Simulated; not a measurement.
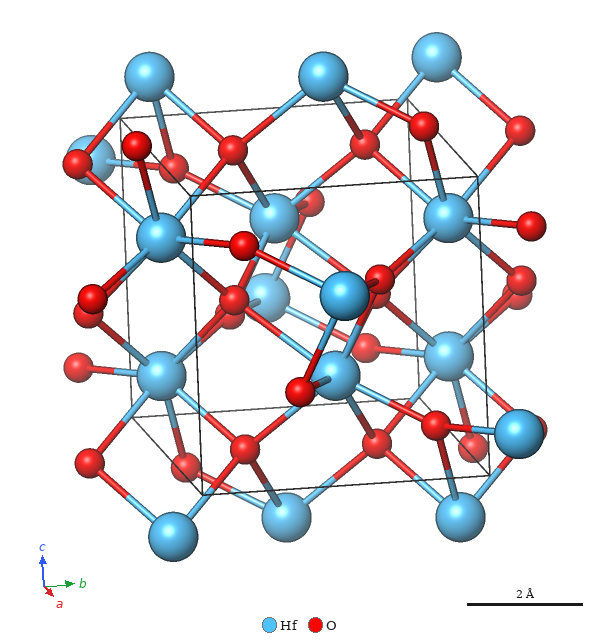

A ball-and-stick rendering, viewed slightly off an axis. The conventional unit cell is outlined; an atom on or near a face, edge or corner is repeated at each equivalent position. Outside the box, the atoms bonded to those within are drawn.

Cell: a = 5.096 Å, b = 5.177 Å, c = 5.271 Å, α = 90.00°, β = 99.62°, γ = 90.00°.

Bonds shown: Hf–O up to 2.63 Å (cut-off distances).

The composition is HfO$_{2}$.

What is the Hermann-Mauguin symbol of the space group?

P2_1/c (No. 14), with Hf on 4e, O on 4e and O on 4e.

What surrounds each Hf atom?

Each Hf has seven O at about 2.0 to 2.2 Å. Some metal-metal contacts may not be counted.

What extended units do the bonds make?

The bonds build a three-dimensional framework.

Origin of the cell: a structure listed in the Materials Project. The structure drawn was relaxed with the program, DFT PBEsol, scalar-relativistic, plane waves, PAW.

The PBEsol cell relaxation behind this (12 atoms in its input) took 29 s of wall time on 8 threads of Arm Neoverse V2, with a peak memory of 0.96 GiB. The host was shared with other jobs. The program was a development build.
